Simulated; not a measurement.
# Sn8O15 (cell with a defect): what the fields show

```
CELL_PARAMETERS angstrom
4.82719 -4.82719 0.00000
4.82719 4.82719 0.00000
-4.82719 0.00000 6.47630
ATOMIC_POSITIONS crystal
Sn 0.12568 0.62563 0.24995
Sn 0.37806 0.87585 0.75040
Sn 0.62330 0.12562 0.24993
Sn 0.87780 0.37540 0.74952
Sn 0.51216 0.50340 0.00547
Sn 0.75633 0.74796 0.49460
Sn 0.99681 0.00020 0.99911
Sn 0.24770 0.25109 0.50088
O 0.07355 0.87807 0.75511
O 0.31710 0.12553 0.24998
O 0.56853 0.37291 0.74471
O 0.42762 0.62578 0.25000
O 0.68077 0.87200 0.74242
O 0.93093 0.12574 0.24997
O 0.18855 0.37961 0.75765
O 0.98983 0.30730 0.00028
O 0.23945 0.55699 0.49963
O 0.50712 0.80865 0.00156
O 0.75563 0.05699 0.49831
O 0.98959 0.69426 0.00028
O 0.23918 0.94393 0.49964
O 0.50689 0.19424 0.00156
O 0.75538 0.44265 0.49831
```

Computed with DFT PBE, scalar-relativistic, plane waves, PAW.

In a PAW calculation such maps are meaningful between the atoms, not at the nuclei.

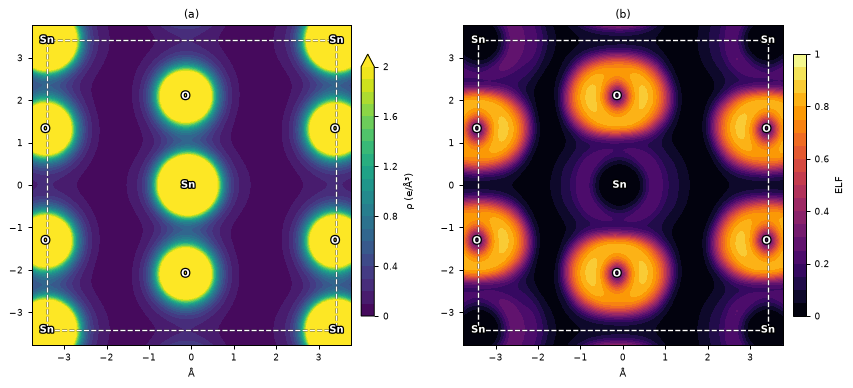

Figure 1. (a) valence pseudo-density; (b) ELF on the (001) plane of the calculation cell.

> What do the fields say about this system?

- The plane passes through Sn and O nuclei.
- Sn–O (2.10 Å): ρ at the midpoint is about 0.61 e/Å³; the ELF peaks at about 0.80 in the valence shell of O, 0.6 Å from its nucleus, and is about 0.25 at the midpoint (no shared electron pair shows on this line).
- Between the atoms the lowest density in this plane is 0.02 e/Å³.
- The ELF also peaks beside O, away from the bonds: lone-pair regions.

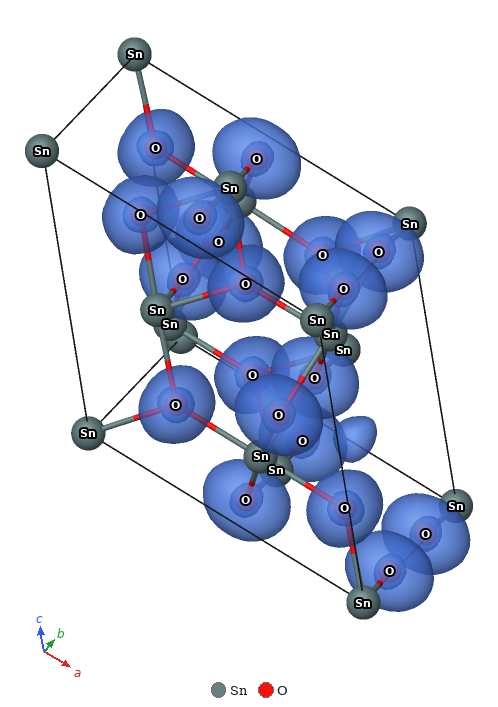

Figure 2. Isosurface of the electron localisation function at 0.7 (blue), seen slightly off an axis. Core shells and regions of very low density are left out. Sticks mark near contacts.

> What do the ELF domains correspond to?

At this value the surface marks out 15 regions wrapped around O (the valence shell of each) and one pocket between the atoms, centred on no nucleus (multi-centre or interstitial), counted in one cell of 23 atoms. Regions shared between cells count once. Along the contacts the grid gives the following. Sn–O (2.06 Å): the ELF peaks at about 0.80 in the valence shell of O, 0.6 Å from its nucleus, and is about 0.25 at the midpoint; no localised pair shows between them.

> Does the calculation give a band gap?

It is gapped, with a Kohn–Sham gap of 1.1 eV at the computed k-points, an upper bound to the gap of this method.

The PBE relaxation behind this (23 atoms in its input) took 1.8 min (wall time) on 4 threads of Arm Neoverse V1, with a peak memory of 1.2 GiB. Command: `dft run input.yaml --threads 4 --pin off --max-ram 10240MiB --backend cpu --events-out ev --progress --plain --runs-dir out`. The host was shared, and the program was a development build.
